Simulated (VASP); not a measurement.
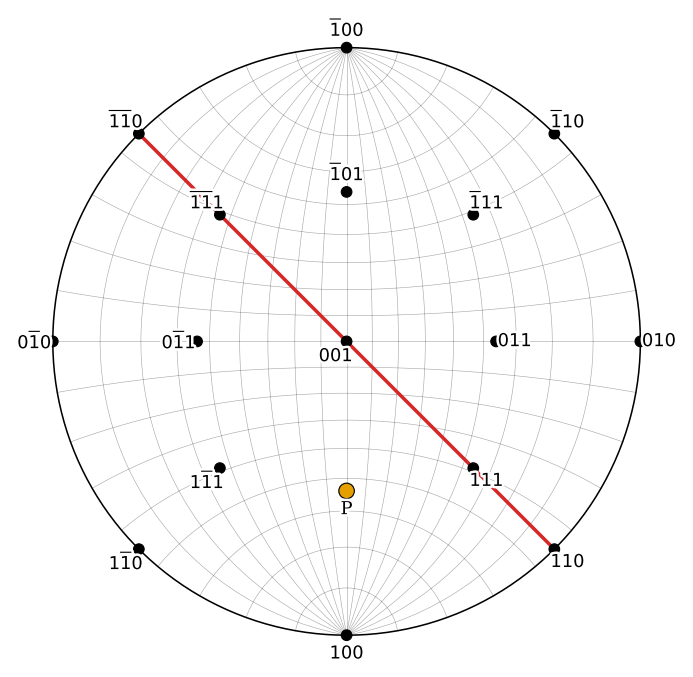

For TiPd, a cell listed in the Materials Project, as set up for an electronic-structure calculation: stereographic projection of plane normals (upper hemisphere) centred on (0 0 1). The drawing is computed from the coordinates (standard cell, symmetry found to 0.002 Å).

a = 2.815 Å, b = 2.815 Å, c = 3.866 Å, α = 90.00°, β = 90.00°, γ = 90.00°.

### Index the pole marked P.

P is (1 0 1), 53.9° from the centre.

### Which zone does the coloured great circle trace?

The zone [1 −1 0]: its poles satisfy h − k = 0.

### What is the angle between the normals of (1 −1 0) and (0 1 0), and what are their d_hkl = 1/|g|?

135.0°; d = 1.990 Å and 2.815 Å.

The PBEsol single point behind this (2 atoms in its input) took 27 s of wall time on one MPI rank of AMD EPYC 7R13 (Zen 3). Command: `mpirun -np 1 vasp_std > vasp.out`. The host was shared, so the time is rough.
